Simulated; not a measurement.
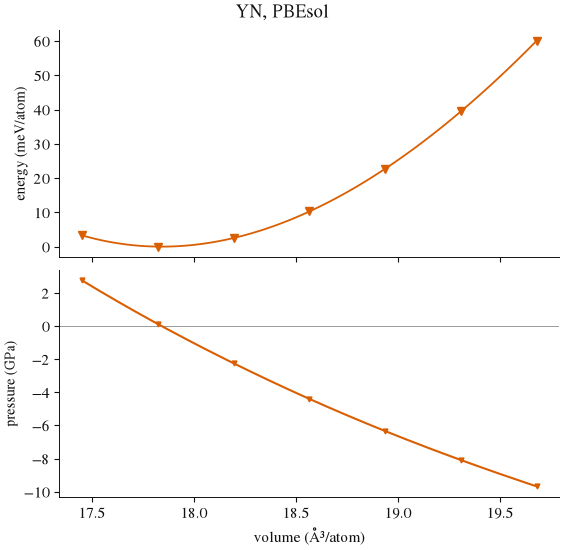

The plot gives the computed energy and pressure against volume for YN, space group F-43m (No. 216).

Cell as given: a = 3.745 Å, b = 3.745 Å, c = 3.745 Å, α = 60.00°, β = 60.00°, γ = 60.00°; 2 atoms.

Method: all-electron LAPW DFT, no spin polarisation; energies at scaled volumes of the given cell, shape and fractions fixed, counted from the fit's minimum, third-order Birch-Murnaghan fit. Level: PBEsol.

- k mesh: 9×9×9
- occupations: Fermi–Dirac
- smearing width: 0.05 eV
- potentials: all electron LAPW, scalar relativistic
- program settings: basis error eV/atom 0.001

### How stiff is the solid, and where is its volume at rest?

A third-order Birch–Murnaghan fit gives V0 = 17.84 Å³/atom, B0 = 119 GPa and B′ = 3.9.

### How does the pressure vary with volume?

It falls from 2.75 GPa at volume 17.45 Å³/atom to −9.68 GPa at 19.68 Å³/atom, and changes sign near 17.84 Å³/atom.

The computed values:

| volume (Å³/atom) | energy (meV/atom) | pressure (GPa) |
| --- | --- | --- |
| 17.45 | 3.29 | 2.75 |
| 17.82 | 0.01 | 0.12 |
| 18.20 | 2.51 | −2.25 |
| 18.57 | 10.26 | −4.40 |
| 18.94 | 22.73 | −6.34 |
| 19.31 | 39.49 | −8.09 |
| 19.68 | 60.11 | −9.68 |

Run time: the PBEsol equation of state behind this (2 atoms in its input) took 1.8 min of wall time on one thread of Arm Neoverse V1. The host was shared with other jobs. The program was a development build.
